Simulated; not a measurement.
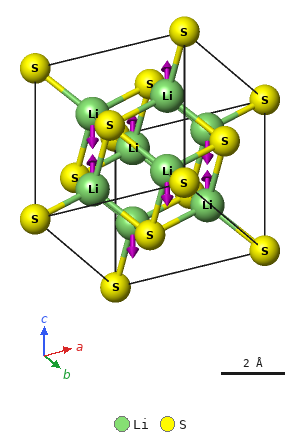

One vibrational mode of crystalline Li₂S relaxed at 7 GPa at the zone centre. The purple arrows are the displacements of the atoms (eigenvector over the root of the mass), of arbitrary overall length and sign. The picture is a ball-and-stick view of the conventional cell (4 times the calculation's cell), seen from a free direction. Lengths and directions refer to the drawn axes.

All numbers below come from an electronic-structure code, DFT PBE, scalar-relativistic, plane waves, PAW. Settings: plane-wave cutoff 420 eV; k-point mesh 8 × 8 × 8; occupations fixed; target pressure 7 GPa; no spin polarisation.

Frequencies are those without the non-analytic (LO–TO) term.

### Describe the mode and give its frequency.

This is the T₂g mode (triply degenerate; one member of the set is drawn) at 439 cm⁻¹, the highest optical level, Raman-active by symmetry. The S atoms stay at rest; atoms of one kind move against one another, with no net shift of their sublattice.

Run time: the PBE phonon run behind this took 56 s of wall time on one thread (processor not recorded). Launch command: `dft run input.yaml --threads 1 --pin off --max-ram 1228MiB --backend cpu --events-out ev --progress --plain --runs-dir out`. The program was a development build.
